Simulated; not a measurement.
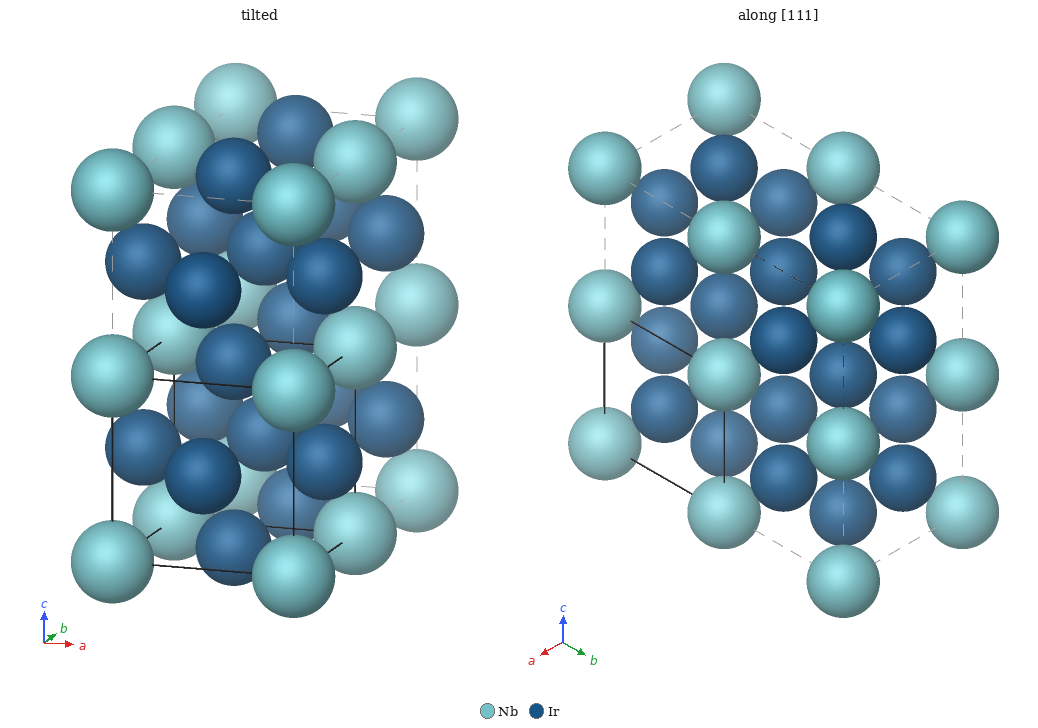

Spheres-only drawing of the structure, looking slightly off an axis and along [111]. The solid frame is a single conventional unit cell within a 1×2×2 block. Cell: a = 3.864 Å, b = 3.864 Å, c = 3.864 Å, α = 90.00°, β = 90.00°, γ = 90.00°.

The structure is one of NbIr$_{3}$. It belongs to space group Pm-3m (No. 221) and has a primitive cubic lattice. This arrangement goes by the name Cu₃Au (L1₂) type. The cell has 4 atoms, namely 1 Nb, 3 Ir. About every Nb there are twelve Ir in a cuboctahedral arrangement at about 2.7 Å. Ir is coordinated by eight Ir and four Nb in a cuboctahedral arrangement (about 2.7 Å to Ir, 2.7 Å to Nb).

The structure was taken from a structure as deposited in the Crystallography Open Database. The cell was then strained or its atoms displaced on purpose. A calculation with the program used it as input.

Time and hardware: the run behind this (4 atoms in its input) took 6.9 s of wall time on one thread of Arm Neoverse V2, with a peak memory of 0.43 GiB. The host was shared, so the time is rough. The program was a development build.
